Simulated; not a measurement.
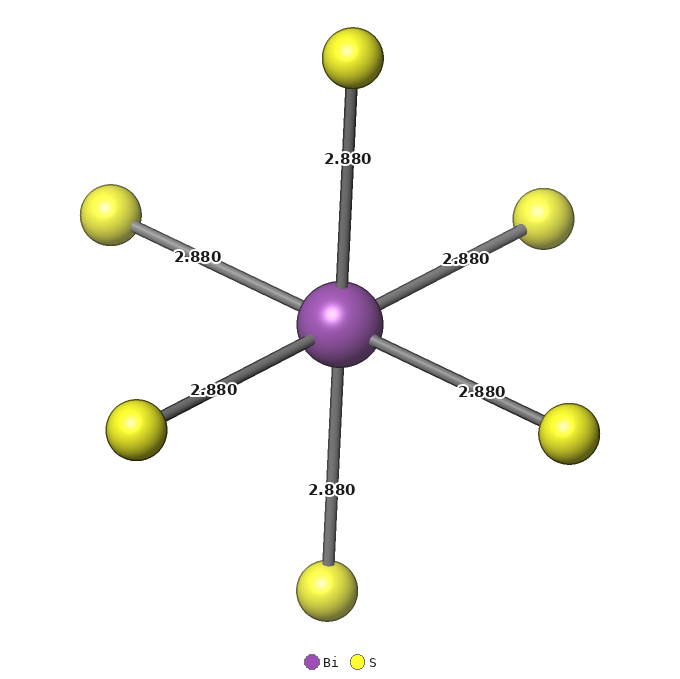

The surroundings of site Bi1 (at 0.000, 0.000, 0.000) in RbBiS2 (R-3m), with bond lengths in Å.

Origin of the cell: the end point of a relaxation with DFT, PBE, plane waves, PAW.

```
Rb Bi S
1.0
     4.19380    0.00000    0.00000
    -2.09690    3.63194    0.00000
     0.00000    0.00000   23.21559
Rb Bi S
3 3 6
Direct
  0.66667 0.33333 0.83333
  0.33333 0.66667 0.16667
  0.00000 0.00000 0.50000
  0.00000 0.00000 0.00000
  0.66667 0.33333 0.33333
  0.33333 0.66667 0.66667
  0.00000 0.00000 0.73383
  0.33333 0.66667 0.93284
  0.66667 0.33333 0.06716
  0.00000 0.00000 0.26617
  0.33333 0.66667 0.40049
  0.66667 0.33333 0.59951
```

Bond valence s = exp((R0 − d)/b), R0 fitted to published crystal structures with b = 0.37 Å; R0 in Å: Bi3+–S 2.563.

Q: Calculate the bond-valence sum of Bi1 from the bonds drawn.

A: 6 × 0.425 = 2.55 v.u., against a formal valence of 3: underbonded (bonds long for this ion) by 0.45.

Further R0 (Å): Rb+–S 2.682.

Q: And over the whole structure?

A:
```json
{"site": "Rb1", "x, y, z": "0.667, 0.333, 0.833", "formal valence": "+1", "bond-valence sum": "1.00", "difference": "0.00"}
{"site": "Bi1", "x, y, z": "0.000, 0.000, 0.000", "formal valence": "+3", "bond-valence sum": "2.55", "difference": "-0.45"}
{"site": "S1", "x, y, z": "0.000, 0.000, 0.734", "formal valence": "−2", "bond-valence sum": "1.77", "difference": "-0.23"}
```

These sums include all anions within 5 Å. The global instability index (root mean square of the differences over all atoms) is 0.28 v.u.: above 0.2, which by the usual rule of thumb marks a strained structure. Cells relaxed with PBE tend to have slightly long bonds, which lowers the sums.

Time and hardware: the PBE relaxation behind this (4 atoms in its input) took 20 s on 2 threads of Arm Neoverse N1, with a peak memory of 0.42 GiB. Command: `dft run input.yaml --threads 2 --pin off --max-ram 2211MiB --backend cpu --events-out ev --progress --plain --runs-dir out`. The host was shared, so the time is rough. The program was a development build.
